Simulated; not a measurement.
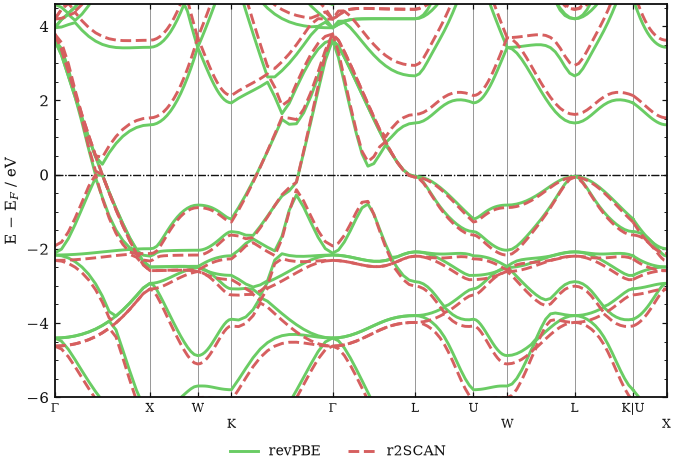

Band structures of fluorite-type IrSn2, space group Fm-3m, 3 atoms in the primitive cell (cubic a = 6.338 Å), by two methods on the same cell. Each is counted from its own Fermi level.

**What changes from one method to the other?**

Both give a metal. Levels within 1 eV of the Fermi level in either run differ by 0.05 eV on average and by 0.21 eV at most (between Γ and L). Filled levels 1 to 5 eV under it lie 0.13 eV higher on average in revPBE than in r2SCAN.

Settings. revPBE: built-in PAW, no spin polarisation, no spin-orbit coupling, 7×7×7 k mesh, 420 eV cutoff, Fermi-Dirac smearing of 0.05 eV. r2SCAN: built-in PAW, no spin polarisation, no spin-orbit coupling, 7×7×7 k mesh, 500 eV cutoff, Fermi-Dirac smearing of 0.05 eV.

Bands are joined in order of energy. The cell is at 2 GPa in r2SCAN and 7 GPa in revPBE. Spin-orbit coupling is left out, which matters for Ir and Sn. The PAW data sets were made with another functional. The k mesh is thin for a metal, so its Fermi level is uncertain.

Wall-clock times with 3 atoms in the input: revPBE band structure, 8.6 s on one thread of Intel Xeon at 2.3 GHz; r2SCAN band structure, 14 s on 2 threads of Arm Neoverse V2. This isn't a like-for-like benchmark. The hosts were shared with other jobs. The program was a development build.
